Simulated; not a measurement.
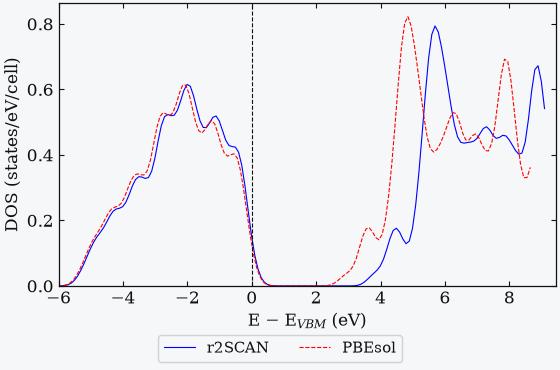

Total densities of states of rocksalt LiH, space group Fm-3m (No. 225), 2 atoms in the primitive cell (cubic a = 4.074 Å), by two methods on the same cell. The DOS curves are built from the levels of the k mesh with Gaussians 0.55 eV wide, which also blur the band edges; ripples of that width can come from the mesh. Each is counted from its own valence-band top.

What changes from one method to the other?

Answer. r2SCAN gives a gap of 3.66 eV and PBEsol gives a gap of 2.79 eV.

Settings. r2SCAN: built-in PAW, no spin polarisation, no spin-orbit coupling, 11×11×11 k mesh, 500 eV cutoff, Fermi-Dirac smearing of 0.05 eV. PBEsol: built-in PAW, no spin polarisation, no spin-orbit coupling, 11×11×11 k mesh, 420 eV cutoff, Fermi-Dirac smearing of 0.05 eV.

Gaps are the smallest over all k points computed. The k mesh misses the band edges, so the gap on the mesh is wider than the one along the path. The PAW data sets were made with another functional. LDA, GGA and most meta-GGA functionals understate gaps.

Wall time of the runs with 2 atoms in the input: PBEsol band structure, 0.43 s; r2SCAN band structure, 0.97 s. They ran on 2 threads of Intel Xeon 6975P-C (Granite Rapids). The times give a sense of scale, and aren't a controlled comparison. The hosts were shared, and the program was a development build.
